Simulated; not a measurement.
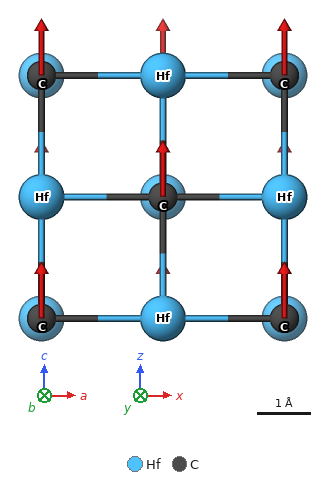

Crystalline HfC (Fm-3m): the whole C sublattice is shifted rigidly, along Cartesian [0 0 1], all else fixed. The picture shows the reference cell. The red arrows give the direction of positive displacement. The picture is a ball-and-stick view of the conventional cell (4 times the calculation's cell), seen along the b axis. Lengths and directions refer to the drawn axes.

Computed with DFT PBE, scalar-relativistic, plane waves, PAW. Set-up: plane-wave cutoff 420 eV; k-point mesh 18 × 18 × 18; occupations gaussian; smearing width 0.15 eV; no spin polarisation. Energies (free energies at the smearing named) are counted from the cell as listed in its source, which wasn't relaxed.

```
CELL_PARAMETERS angstrom
0.00000 2.32500 2.32500
2.32500 0.00000 2.32500
2.32500 2.32500 0.00000
ATOMIC_POSITIONS crystal
Hf 0.50000 0.50000 0.50000
C 0.00000 0.00000 0.00000
```

Give the energy at each point (the displacement: −0.3000, −0.2250, −0.1500, −0.0750, 0.0000, 0.0375, 0.0750, 0.1125, 0.1500, 0.1875, 0.2250, 0.2625, 0.3000 Å).

```tsv
displacement (Å)	E − E(ref) (meV/cell)
−0.3000	399
−0.2250	204
−0.1500	85
−0.0750	22
0.0000	0
0.0375	5
0.0750	22
0.1125	48
0.1500	85
0.1875	136
0.2250	204
0.2625	291
0.3000	399
```

Points that are alike by symmetry were computed once.

Of the computed points the lowest is at the displacement 0.00 Å, 0 meV/cell. At the ends of the scan the energy is 399 meV/cell (−0.30 Å) and 399 meV/cell (0.30 Å). A fit over the points gives a curvature at zero of about 7.7 eV/Å² per cell. The well is symmetric. At the highest point the shortest interatomic distance is 2.02 Å, against 2.33 Å in the reference. The distortion takes the space group from Fm-3m to I4mm.

As a plot (hollow markers are points alike by symmetry):

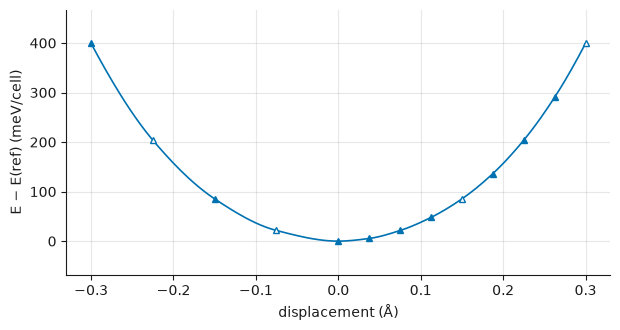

Time and hardware: 9 of the runs behind this (PBE single point; inputs of 2 atoms) took 5.9 to 39 s of wall time each (median 24 s), on one thread of Arm Neoverse V1. Launch command: `dft run input.yaml --threads 1 --pin off --max-ram 2560MiB --backend cpu --events-out ev --progress --plain --runs-dir out`. The hosts were shared, and the program was a development build.
